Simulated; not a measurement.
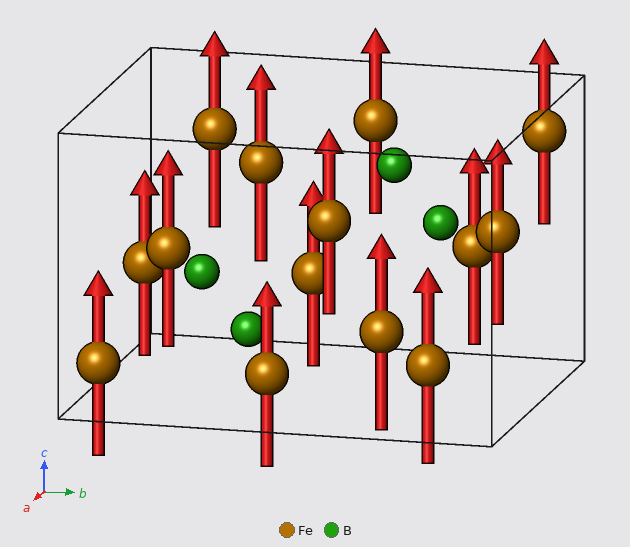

Drawn in the spheres-only manner and seen slightly off an axis. Atoms at the boundary of the simulation cell (the box) are drawn once for each face, edge or corner they touch. Arrows are the site magnetic moments above 0.25 μB (those induced on non-metal atoms are left out); longer means larger, and red and blue are up and down (without spin-orbit coupling the axis itself is arbitrary).

This is the state reached for Fe3B. Level of theory and settings: DFT PBE, scalar-relativistic, plane waves, PAW, E_cut = 420 eV, k-points on an 8×6×8 grid, Gaussian smearing of 0.1 eV, collinear spins.

Q: What order do the moments form, and how large are they?

A: Ferromagnetic (within this cell). Site moments: 12 Fe +1.9 to +2.2 μB. The net spin moment of the whole cell is 24.2 μB.

Its origin is a structure listed in the Materials Project. The structure drawn was relaxed with the program, DFT PBE, scalar-relativistic, plane waves, PAW.

Time and hardware: the PBE cell relaxation behind this (16 atoms in its input) took 12 min of wall time on 4 threads of Arm Neoverse V2, with a peak memory of 3.1 GiB. The host was shared, and the program was a development build.
